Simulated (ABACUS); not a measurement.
## Energy of AlAs along an even scaling of the cell

System: AlAs (F-43m, 2 atoms in the cell).
Method: Kohn-Sham DFT of a periodic cell, PBE, PseudoDojo NC SR 0.4.1 PBE standard, no spin polarisation (ABACUS 3.10.1).

The 7 runs differ only in the geometry, by an even scaling of the cell at fixed fractional positions. The structure derives from an entry of the Crystallography Open Database.

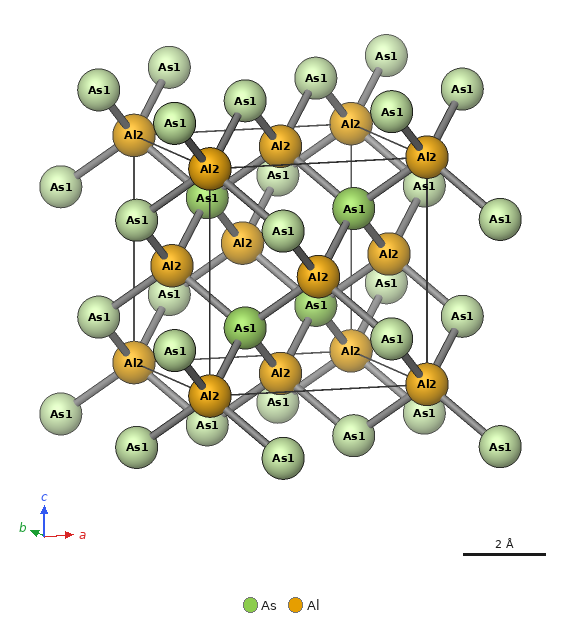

Figure 1. The structure of run 4 (ball-and-stick view of the cell 4 times as large as that of the calculation, set on its symmetry axes, seen slightly off an axis; neighbours outside the cell are drawn fainter; atoms are numbered from 1 in the order of the input).

## Input of run 4
```
INPUT_PARAMETERS
suffix              AlAs
calculation         scf
basis_type          lcao
pseudo_dir          ./
orbital_dir         ./
symmetry            1
dft_functional      pbe
ecutwfc             100
pseudo_rcut         10
nspin               1
nbands              13
ks_solver           genelpa
smearing_method     fd
smearing_sigma      0.00367493
scf_thr             1e-07
scf_nmax            100
mixing_type         broyden
mixing_beta         0.7
cal_force           1
cal_stress          1
out_mul             1
```

## File STRU of run 4
```
ATOMIC_SPECIES
As 74.9216 As.upf
Al 26.9815 Al.upf

NUMERICAL_ORBITAL
As_confined-atom_7au_2s2p2d.orb
Al_confined-atom_8au_2s2p1d.orb

LATTICE_CONSTANT
1.8897261246

LATTICE_VECTORS
0.0000000000 2.8304000000 2.8304000000
2.8304000000 0.0000000000 2.8304000000
2.8304000000 2.8304000000 0.0000000000

ATOMIC_POSITIONS
Direct

As
0.0
1
0.7500000000 0.7500000000 0.7500000000 1 1 1

Al
0.0
1
0.0000000000 0.0000000000 0.0000000000 1 1 1
```

## File KPT of run 4
```
K_POINTS
0
Gamma
8 8 8 0 0 0
```

Command:
```bash
OMP_NUM_THREADS=1 mpirun -np 4 abacus > log
```

Run 5 differs from it as follows:
```diff
-0.0000000000 2.8304000000 2.8304000000
-2.8304000000 0.0000000000 2.8304000000
-2.8304000000 2.8304000000 0.0000000000
+0.0000000000 2.8491449171 2.8491449171
+2.8491449171 0.0000000000 2.8491449171
+2.8491449171 2.8491449171 0.0000000000
```

## Results, with one run withheld

| run | volume per atom (Å³) | free energy per atom, from the lowest run given (meV) | pressure (GPa) | gap on the mesh (eV) |
| --- | --- | --- | --- | --- |
| 1 | 21.314 | 64.67 | 9.34 | 1.35 |
| 2 | 21.768 | 41.37 | 7.21 | 1.40 |
| 3 | 22.221 | 23.67 | 5.28 | 1.44 |
| 4 | 22.675 | 11.30 | 3.54 | 1.48 |
| 5 | 23.128 | ? | ? | ? |
| 6 | 23.582 | 0.00 | 0.54 | 1.55 |
| 7 | 24.035 | 0.29 | −0.74 | 1.59 |

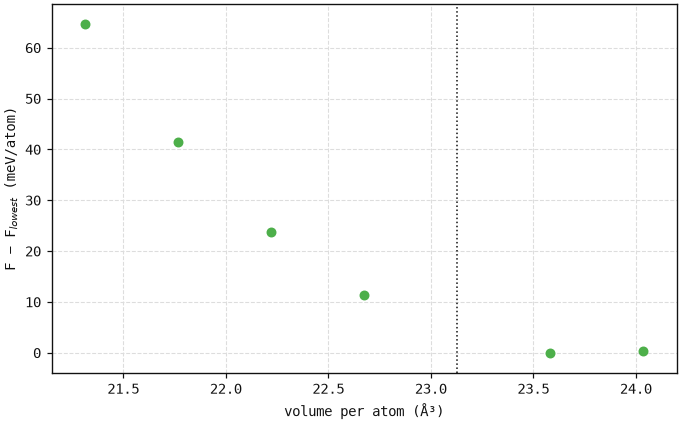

Figure 2. Free energy per atom of the runs given; the dotted line marks run 5.

Fit the runs given and predict run 5.

A cubic polynomial in V^(−2/3) (the Birch–Murnaghan form), fitted to the 6 runs given, misses them by at most 0.06 meV per atom. With x = V^(−2/3) − 0.12523 Å⁻², it reads F = 13.844 + 6653.5 x + 7.8396e+05 x² + 6.5337e+05 x³ (meV per atom). At run 5 it gives 3.53 meV per atom, and the run itself gives 3.48. The slope of the fit gives a pressure −dF/dV of 1.97 GPa there, and the run prints 1.97 GPa. The fit has its minimum at 23.769 Å³ per atom, where V d²F/dV² gives 68 GPa: the bulk modulus at this level, since symmetry fixes the shape and the positions. The gap on the mesh goes, without turning, from 1.35 eV in run 1 to 1.59 eV in run 7; run 5 has 1.52 eV. These are gaps of this functional on this mesh, which can miss the band edges; they aren't the measured gap.

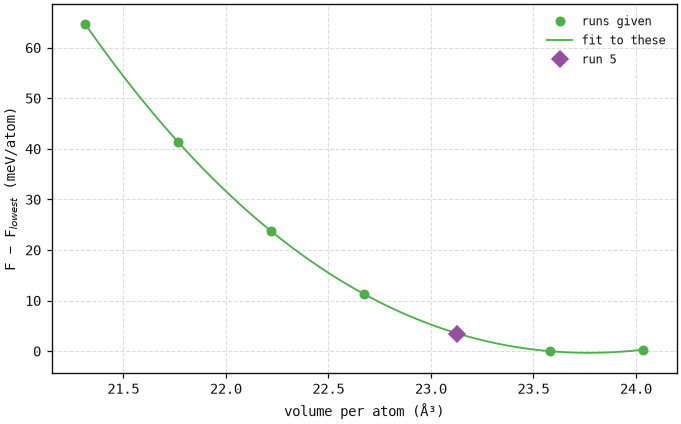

Figure 3. The fit and the withheld run.

## Some lines of the output (run 5)
```
[...]
 E_Fermi        0.4911578844         6.6825458455
 E_Fermi        0.5137981546         6.9905825250
 E_Fermi        0.5161482846         7.0225576833
 E_Fermi        0.5186808322         7.0570147614
 E_Fermi        0.5190601590         7.0621757672
 E_Fermi        0.5192193071         7.0643410888
 E_Fermi        0.5192321081         7.0645152541
 E_Fermi        0.5192328944         7.0645259530
 E_KS(sigma->0) -216.8268627494      -2950.0808128555
 E_Fermi        0.5192324546         7.0645199697
 final etot is -2950.0808129 eV
 EFERMI = 7.0645199697 eV
 TOTAL-PRESSURE: 19.667347 KBAR
 !FINAL_ETOT_IS -2950.0808128585085797 eV
```

Notes: Points of doubt noted for this run: home made orbitals.

Wall times with 2 atoms in the input: PBE equation of state (6 runs), 3.9 to 4.6 s each; PBE single point, 5.2 s. They ran on 4 MPI ranks of Intel Xeon at 2.8 GHz (Skylake/Cascade Lake). The times give a sense of scale, and aren't a controlled comparison. The hosts were shared with other jobs.
